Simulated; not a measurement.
## Run report: NbN, single-point calculation

System: NbN (2 atoms in the cell).
Method: DFT, r2SCAN, plane waves, PAW, no spin polarisation.

The structure derives from an entry of the Crystallography Open Database. Some settings of this run were made unusual or wrong on purpose. Figures and captions count atoms from 1; the log counts them from 0 in places.

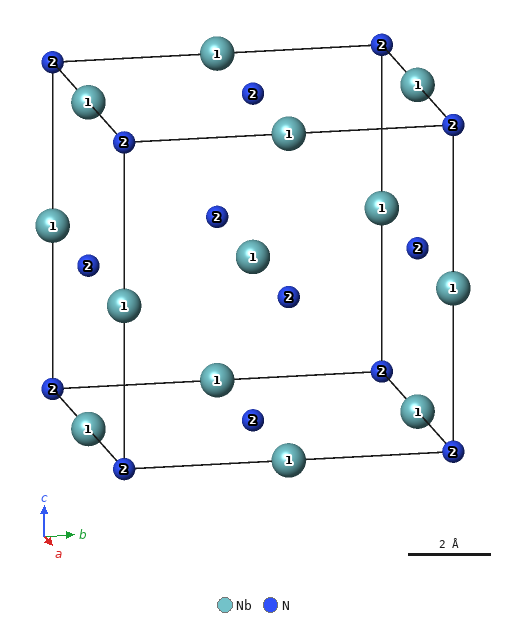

*The input geometry (ball-and-stick view of the cell 4 times as large as that of the calculation, set on its symmetry axes, seen slightly off an axis; atoms are numbered from 1 in the order of the input).*

## Input file
```yaml
crystal:
  lattice:
    - [0.0, 4.12633475, 4.12633475]
    - [4.12633475, 0.0, 4.12633475]
    - [4.12633475, 4.12633475, 0.0]
  atoms:
    - { symbol: Nb, position: [0.5, 0.5, 0.5] }
    - { symbol: "N", position: [0.0, 0.0, 0.0] }
basis:
  ecutwfc: 500
kpoints:
  mp_grid: { grid: [16, 16, 16] }
hamiltonian:
  xc: r2scan
scf:
  occupations: { method: gaussian, width: 0.1 }
  max_iter: 75
output:
  forces: true
  eigenvalues: true
  stress: true
```

Command:
```bash
dft run input.yaml --threads 1 --pin off --max-ram 2560MiB --backend cpu --events-out ev --progress --plain --runs-dir out
```

## Output
```
Engine: dft, x86_64-unknown-linux-gnu
Pseudopotentials: kind: paw
Pseudopotential: Nb, paw, valence charge 13, recommended cutoff 500 eV (meta_gga), Nb.paw
Pseudopotential: N, paw, valence charge 5, recommended cutoff 500 eV (meta_gga), N.paw
Functional definition: r2SCAN
  parameter k0 = 0.174
  parameter k1 = 0.065
  parameter a1 = 4.9479
  exchange = r2scan_x(k0 = k0, k1 = k1, a1 = a1)
  correlation = r2scan_c
Crystal: 2 atoms, lattice volume = 140.515 Å³
Basis set: ecut = 500 eV, 3527 PW (Γ), exchange–correlation on 180×180×180 points (64 copies of the dense FFT grid, shifted against one another)
Bands: 13, of which v1, the nominal top of the filled ones, is band 9 counted from 1 (8 counted from 0)
Symmetry: 48 space group operations
Space group: Fm-3m (ITA 225), of the structure as read, at distance tolerance 5.2e-5 Å
k-points: 145 of 4096
Non-local potential: Nb, projectors of the file, l = 0: 3, l = 1: 2, l = 2: 2, l = 3: 1
Non-local potential: N, projectors of the file, l = 0: 2, l = 1: 2, l = 2: 1
PAW form: soft (Blöchl's): semilocal exchange-correlation on the pseudo side does not see the compensation charge
PAW frozen core: Nb, regenerated for the run's functional (the file was generated under x = pbe(κ = 0.804, μ = 0.2195149727645171), c = pbe(β = 0.06672455060314922))
PAW frozen core: N, regenerated for the run's functional (the file was generated under x = pbe(κ = 0.804, μ = 0.2195149727645171), c = pbe(β = 0.06672455060314922))
PAW one-centre angular grid: Nb, 590 points (default); XC on 160 Gauss nodes
PAW one-centre angular grid: N, 302 points (default); XC on 160 Gauss nodes
Initial density: superposition of atomic densities (neutral atoms: chi_scale 0, normalization atom), corrected by the library's trained network
Initial wavefunctions: pseudopotential atomic-orbital guess
Functional: x = r2scan, c = r2scan; τ floored in thin density (d = 2e-4 eV/Å³)
SCF iter   1: F=—  HF=-4933.385258 eV  |F-HF|=—  |Δ(HF+E_count)|=         —  Δρ=5.36e-2  dr2=1.17e1  dr2_τ=5.07e-1  ethr=1.77e-3  ⟨swp⟩=5.0  Hψ=18724  notcnv=0
automatic band count: the SCF goes on with 17 bands, as 13 were too few: the levels above may hold too much charge
preconditioner: auto → LDOS  [metal: Δε(μ)=0.002 eV  Ē_g=2.357 eV  σ=0.100 eV  W_gap=0.01  n_scr=14 (ndim 8)  ℏωp=8.9 eV  f_vac=0.163  D(μ)=24.15/eV (n_scr^D=410)  β→1.0]
SCF iter   2: F=—  HF=-4933.600298 eV  |F-HF|=—  |Δ(HF+E_count)|=   2.15e-1  Δρ=1.01e-1  dr2=4.01e1  dr2_τ=3.36e0  ethr=1.77e-3  ⟨swp⟩=3.8  Hψ=6249  notcnv=0  recentre
SCF iter   3: F=—  HF=-4933.174901 eV  |F-HF|=—  |Δ(HF+E_count)|=   4.25e-1  Δρ=3.77e-2  dr2=5.96e0  dr2_τ=5.68e-2  ethr=1.77e-3  ⟨swp⟩=2.0  Hψ=4150  notcnv=0
SCF iter   4: F=—  HF=-4933.037127 eV  |F-HF|=—  |Δ(HF+E_count)|=   1.38e-1  Δρ=1.27e-2  dr2=5.92e-1  dr2_τ=2.44e-2  ethr=1.77e-3  ⟨swp⟩=2.0  Hψ=4089  notcnv=0  defer=11
SCF iter   5: F=—  HF=-4933.064434 eV  |F-HF|=—  |Δ(HF+E_count)|=   2.73e-2  Δρ=2.27e-2  dr2=2.05e0  dr2_τ=9.29e-2  ethr=1.77e-3  ⟨swp⟩=1.8  Hψ=2684  notcnv=0  defer=12  recentre
SCF iter   6: F=—  HF=-4933.028309 eV  |F-HF|=—  |Δ(HF+E_count)|=   3.61e-2  Δρ=1.21e-3  dr2=2.94e-3  dr2_τ=1.76e-4  ethr=1.77e-3  ⟨swp⟩=1.0  Hψ=2397  notcnv=0  defer=12
SCF iter   7: F=—  HF=-4933.028367 eV  |F-HF|=—  |Δ(HF+E_count)|=   5.81e-5  Δρ=2.49e-3  dr2=2.52e-2  dr2_τ=9.63e-4  ethr=1.64e-5  ⟨swp⟩=2.4  Hψ=3531  notcnv=0  defer=63
SCF iter   8: F=—  HF=-4933.028059 eV  |F-HF|=—  |Δ(HF+E_count)|=   3.08e-4  Δρ=2.92e-4  dr2=3.01e-4  dr2_τ=2.63e-6  ethr=1.64e-5  ⟨swp⟩=1.0  Hψ=2380  notcnv=0  defer=63
SCF iter   9: F=—  HF=-4933.028077 eV  |F-HF|=—  |Δ(HF+E_count)|=   1.85e-5  Δρ=1.14e-4  dr2=1.91e-5  dr2_τ=1.09e-6  ethr=1.67e-6  ⟨swp⟩=1.0  Hψ=2380  notcnv=0  defer=63
SCF iter  10: F=—  HF=-4933.028126 eV  |F-HF|=—  |Δ(HF+E_count)|=   4.86e-5  Δρ=9.85e-5  dr2=3.78e-5  dr2_τ=1.33e-6  ethr=1.06e-7  ⟨swp⟩=3.0  Hψ=4247  notcnv=0  defer=63
SCF iter  11: F=—  HF=-4933.028126 eV  |F-HF|=—  |Δ(HF+E_count)|=   1.78e-7  Δρ=3.16e-5  dr2=3.73e-6  dr2_τ=1.38e-7  ethr=1.06e-7  ⟨swp⟩=1.0  Hψ=2380  notcnv=0  defer=63
SCF iter  12: F=-4933.028126 eV  HF=-4933.028126 eV  |F-HF|=1.99e-10  |Δ(HF+E_count)|=   2.99e-8  Δρ=6.86e-7  dr2=9.04e-10  dr2_τ=1.42e-10  ethr=5.56e-10  ⟨swp⟩=5.4  Hψ=9313  notcnv=0
SCF 1 converged in 12 iterations: F = -4933.028126 eV  dr2 = 9.04e-10
  greatest PAW one-centre occupation: 0.999 electrons in one spin orbital (limit 2), on the Nb atom at site 0 (counted from 0), in its partial waves of l = 0
```

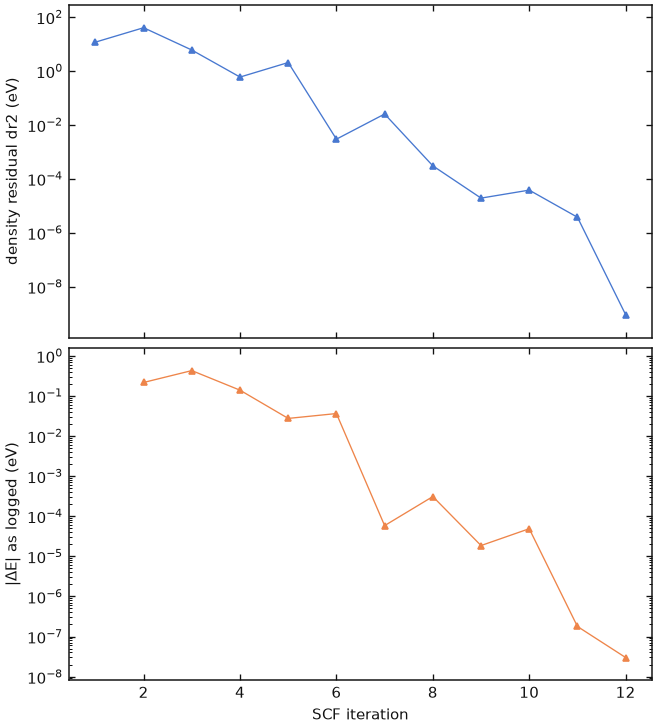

*Convergence of the self-consistent field: density residual dr2 and size of the energy change against the SCF iteration.*

The residual falls unevenly and jumps up by a factor of two or more 3 times on the way down.

```
SCF converged after 12 iterations
Free energy (F): -4933.028126 eV
Harris-Foulkes:  -4933.028126 eV  (|F-HF|=1.99e-10)
Internal energy: -4932.903330 eV  (E = F + TS)
E sigma→0 (E₀):  -4932.965728 eV
Entropy (-TS):   -0.124795 eV (-62.398 meV/atom)
Fermi energy:    -0.956198 eV
--- Per-component energies (eV) ---
  E_band       = -358.640565
  E_kinetic    = 497.401440
  E_local      = -1921.181238  (includes V_loc(G=0)·N_el)
  E_nonlocal   = 173.064604
  E_hartree    = 648.264606
  E_xc         = -212.016951
  E_vxc        = -297.898226  (∫ρ·V_xc dr)
  E_paw        = -3218.633074  (= ΣΔE_a)
  E_vpaw       = -126.705694  (= ΣTr[D̂ρ^β])
  E_aug_tail   = 0.000019  (compensation charges beyond the density's cutoff)
  E_vtau       = 20.150155  (kinetic-family band-sum trace: ∫τ·v_τ [+ j·A + Jᵃ·Aᵃ] dr)
  E_ewald      = -899.580741
  E_core_change = -0.221995  (= ΣΔE_core)
  E_smearing   = -0.124795  (= −TS)
  E_closure    = 0.000000  (closes the sum)
  Σ components = -4933.028126   (vs F -4933.028126, Δ=0.00e0)
--- Forces (eV/Å), atoms counted from 1 ---
  atom   1  Nb     0.00000000     0.00000000     0.00000000
  atom   2  N     -0.00000000     0.00000000    -0.00000000
  max |Σ_I F_I| component: 5.83e-29 eV/Å
--- Stress (GPa, compression-positive) ---
       -6.544840       0.000000       0.000000
        0.000000      -6.544840      -0.000000
       -0.000000      -0.000000      -6.544840
  P = ⅓ Tr σ = -6.5448 GPa (-65.448 kbar)
--- Band table (eV; the first three rows and the last of 145) ---
  k-point 0: bands = ["-58.8515", "-34.1900", "-34.1900", "-34.1900", "-13.0106", "-1.2734", "-1.0387", "-1.0387", "-1.0387", "-0.9257", "-0.9257", "-0.9257", "-0.5981", "-0.5981", "5.1615", "5.1615", "5.1615"]
  k-point 1: bands = ["-58.8515", "-34.1900", "-34.1900", "-34.1900", "-13.0104", "-1.3196", "-1.0465", "-1.0423", "-1.0423", "-0.9413", "-0.9413", "-0.8475", "-0.5737", "-0.5737", "4.9334", "5.1156", "5.1156"]
  k-point 2: bands = ["-58.8515", "-34.1900", "-34.1900", "-34.1900", "-13.0097", "-1.4142", "-1.0625", "-1.0625", "-1.0361", "-0.9641", "-0.9641", "-0.6908", "-0.5155", "-0.5155", "4.4260", "4.9934", "4.9934"]
  k-point 144: bands = ["-58.8515", "-34.1901", "-34.1901", "-34.1900", "-13.0027", "-1.3453", "-1.2533", "-1.2533", "-0.9030", "-0.8948", "-0.8948", "-0.6254", "-0.3993", "0.3292", "2.9759", "2.9759", "3.4278"]
```

## Outcome

- outcome: converged
- space group (tolerance 0.01 Å): Fm-3m (225)
- electrons treated: 18
- free energy: −4933.0281 eV
- Fermi energy: −0.956 eV
- gap on the k-point mesh: none (metallic)
- pressure: −6.54 GPa
- largest force (length of the vector): under 0.001 eV/Å
- hardware: 1 thread of AMD EPYC (Zen 3), 32 GiB of memory available, shared host
- wall time: 28 s
- peak memory: 1 GiB

This input holds a deliberate fault: a lattice typed in bohr (`crystal.lattice`). Numbers in bohr are read as ångström, so the cell is 1.89 times too large and the atoms hardly bond. The run converged all the same; its numbers are those of the faulty input and shouldn't be used.
